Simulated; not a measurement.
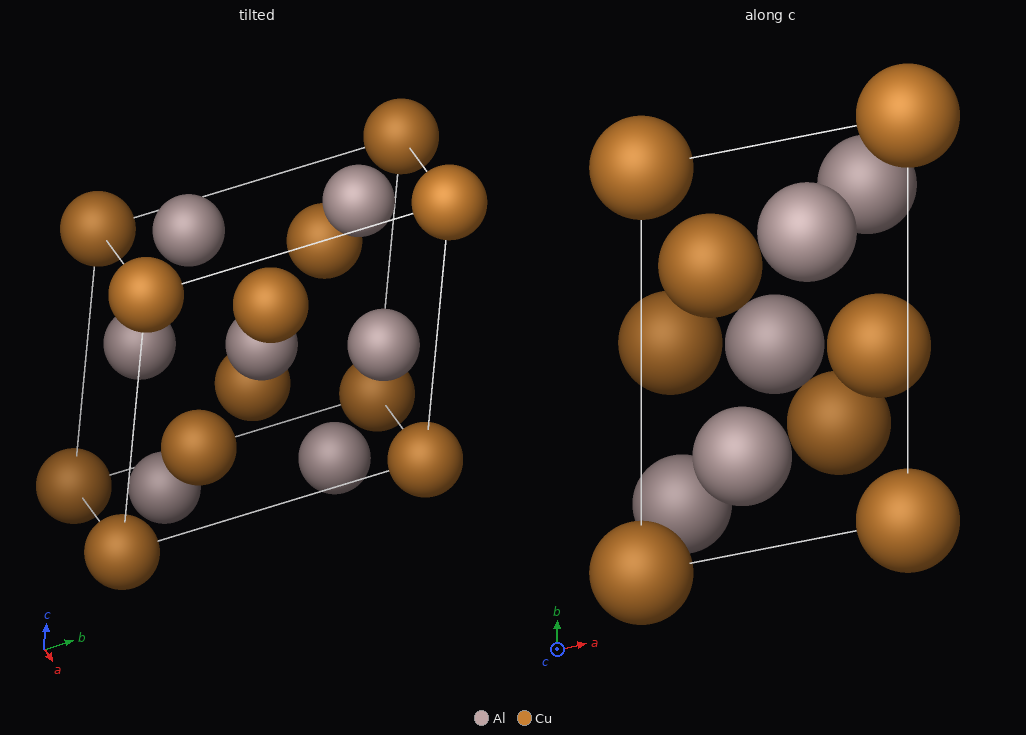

A spheres-only rendering, viewed slightly off an axis and along the c axis. Lines trace the edges of the conventional unit cell.

The formula is AlCu. The symmetry is that of P-1 (No. 2), on a primitive triclinic lattice. Content of the cell: 5 Al, 5 Cu (Z = 5).

Its origin is a structure listed in the Materials Project. Later steps of the study changed the cell or its atoms. The atoms were relaxed in a fixed cell with DFT PBE, scalar-relativistic, plane waves, PAW.

Time and hardware: the PBE relaxation behind this (10 atoms in its input) needed 2.2 min of wall time on 2 threads of Arm Neoverse V2, with a peak memory of 1.3 GiB. The host was shared, and the program was a development build.
